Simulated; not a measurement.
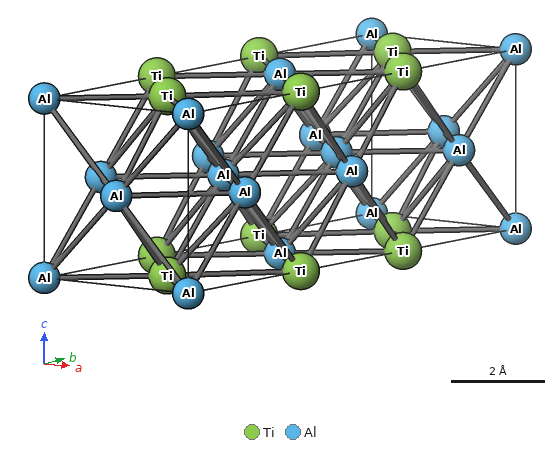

Phonons of crystalline TiAl2, space group Cmmm (No. 65), at the zone centre. Style: ball-and-stick. Shown: the conventional cell (2 times the calculation's cell), from a free direction. Lengths and directions refer to the drawn axes.

All numbers below come from DFT LDA, scalar-relativistic, plane waves, PAW.

Input file:
```yaml
crystal:
  lattice:
    - [1.9351437895, -5.9782516268, 0.0]
    - [1.9351437895, 5.9782516268, 0.0]
    - [0.0, 0.0, 3.9266063367]
  atoms:
    - { symbol: Ti, position: [0.6561106338, 0.3438893662, 0.0] }
    - { symbol: Ti, position: [0.3438893662, 0.6561106338, 0.0] }
    - { symbol: Al, position: [0.0, 0.0, 0.0] }
    - { symbol: Al, position: [0.8269956922, 0.1730043078, 0.5] }
    - { symbol: Al, position: [0.1730043078, 0.8269956922, 0.5] }
    - { symbol: Al, position: [0.5, 0.5, 0.5] }
basis:
  ecutwfc: 420
kpoints:
  mp_grid: { grid: [10, 10, 10] }
hamiltonian:
  xc: lda
scf:
  occupations: { method: fermi_dirac, width: 0.15 }
output:
  eigenvalues: true
phonons:
  method: dfpt
  eigenvectors: true
```

Run as
```bash
dft run input.yaml --threads 2 --pin off --max-ram 6144MiB --backend cpu --events-out ev --progress --plain --runs-dir out
```

The frequencies depend somewhat on the k-mesh and the smearing.

Q: List the optical modes.

A: The calculation's cell holds 6 atoms, so there are 15 optical modes, in 14 levels when close ones are counted together. No level is unstable.

| level | symmetry | frequency (cm⁻¹) | activity |
| --- | --- | --- | --- |
| 1 | B₁g | 223 | Raman-active |
| 2 | B₃g | 236 | Raman-active |
| 3 | B₁u | 240 | infrared-active |
| 4 | B₃u | 246 | infrared-active |
| 5 | A_g | 247 | Raman-active |
| 6 | B₂u | 262 | infrared-active |
| 7 | B₃u | 287 | infrared-active |
| 8 | B₂u | 294 | infrared-active |
| 9 | B₁u | 312 | infrared-active |
| 10 | A_g | 314 | Raman-active |
| 11 | B₃g | 320 | Raman-active |
| 12 | B₂u | 336 | infrared-active |
| 13 | B₁g | 345 | Raman-active |
| 14 | two close modes | 362 | not assigned |

In this calculation the crystal has no gap, so free carriers would screen its infrared response.

The modes drawn as arrows, 6 of the levels:

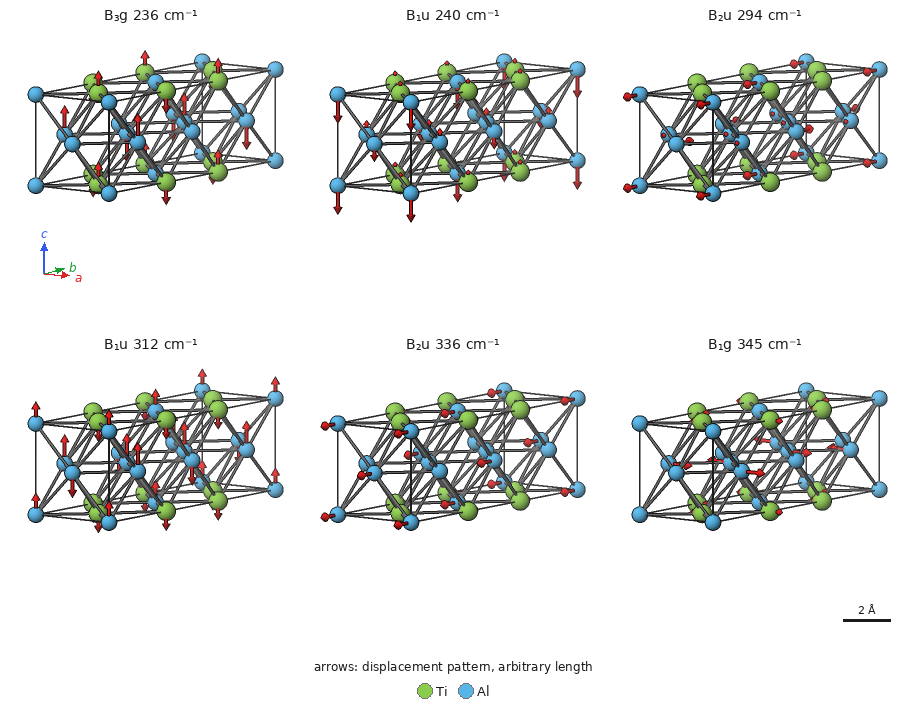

Run time: a run of the LDA phonon calculation behind this took 5.6 min on 2 threads of Intel Xeon Platinum 8259CL (Skylake/Cascade Lake), with a peak memory of 1.8 GiB. The host was shared, so the time is rough. The program was a development build.
